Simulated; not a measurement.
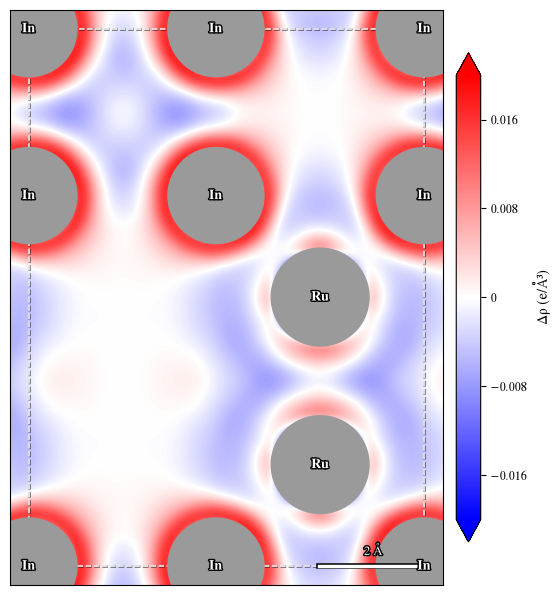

In₃Ru: difference of two self-consistent densities at the same geometry, ρ(LDA) − ρ(r2SCAN), on the (110) plane of the conventional cell. Grey discs cover the cores, where the PAW densities can't be compared. Cores are masked to 0.9 Å (In) and 0.9 Å (Ru).

Space group P4_2/mnm. The cell comes from a database of computed structures, not from a measurement.

Both runs: unnamed code, scalar-relativistic, plane waves and PAW, cutoffs of 420 and 500 eV, same k-points and PAW files (made with PBE).

How does the change of level move the electrons?

Answer. Against r2SCAN, and outside the masked cores, the largest gain lies at the edge of the masked core of In, and the largest loss, 0.008 e/Å³, lies 1.8 Å from an indium nucleus and 1.8 Å from a ruthenium one.
- Bader charges are In +0.28 and Ru −0.85 e with r2SCAN and In +0.24 and Ru −0.73 e with LDA.
- At this volume the pressure is 0 GPa with r2SCAN and −5 GPa with LDA.
- The gap on the mesh is 0.44 eV with r2SCAN and 0.30 eV with LDA.

Of two timed runs behind this (inputs of 16 atoms), the shorter took 98 s of wall time and the longer 3.4 min, on 4 threads of Arm Neoverse N1. The hosts were shared, so the times are rough. The program was a development build.
